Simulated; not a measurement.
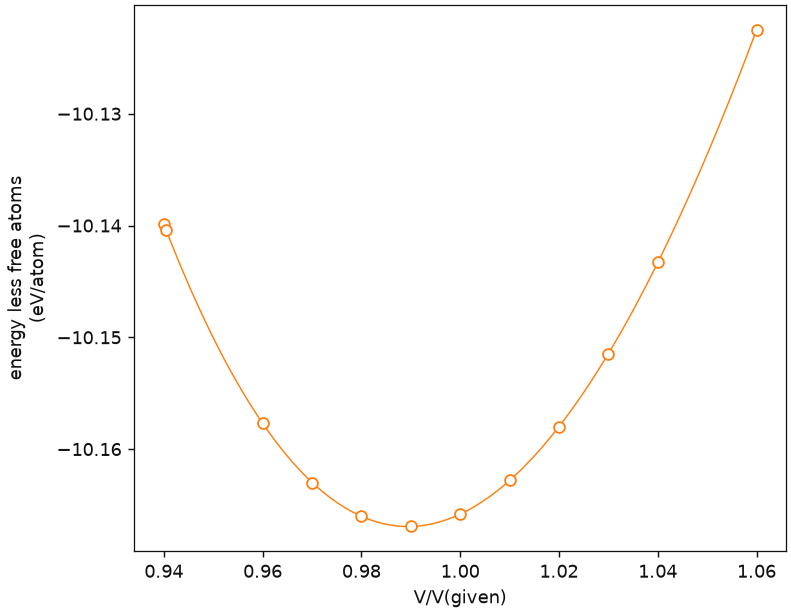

The plot gives the computed energy less free atoms against V/V(given).

Calculation: periodic Kohn-Sham DFT of a crystal at fixed atoms, scaled to the stated factor times the given cell; pressure positive in compression, energy less spherical unpolarised free atoms. Level: PBEsol.

Q: For which of these solids was it computed?
A. SnS, Fm-3m (No. 225), 24.4 Å³/atom
B. ZrN, Fm-3m (No. 225), 11.9 Å³/atom
C. Hf, Im-3m (No. 229), 23.5 Å³/atom
D. GaP, F-43m (No. 216), 20.2 Å³/atom

A: B, ZrN: energy less free atoms from −10.1669 eV/atom to −10.1225 eV/atom, V0 11.79 Å³/atom, B0 269 GPa. The others give: Hf, energy less free atoms from −7.7234 eV/atom to −7.5842 eV/atom; GaP, energy less free atoms from −4.9502 eV/atom to −4.9396 eV/atom; SnS, energy less free atoms from −4.7353 eV/atom to −4.7031 eV/atom, V0 23.69 Å³/atom, B0 61.4 GPa.

For Hf, limits of the calculation: no spin-orbit coupling on heavy atoms; the volumes run don't bracket the minimum of the energy, so any equilibrium value is extrapolated.

For SnS, limits of the calculation: small gap, it may come from the mesh.

Run times: 29 timed runs behind this took 7.3 to 40 s of wall time each (median 10 s), on one thread of Arm Neoverse V1 or Arm Neoverse V2. Launch command: `dft run input.yaml --threads 1 --pin off --max-ram 3072MiB --backend cpu --events-out ev --progress --plain --runs-dir out`. The hosts were shared with other jobs. The program was a development build.
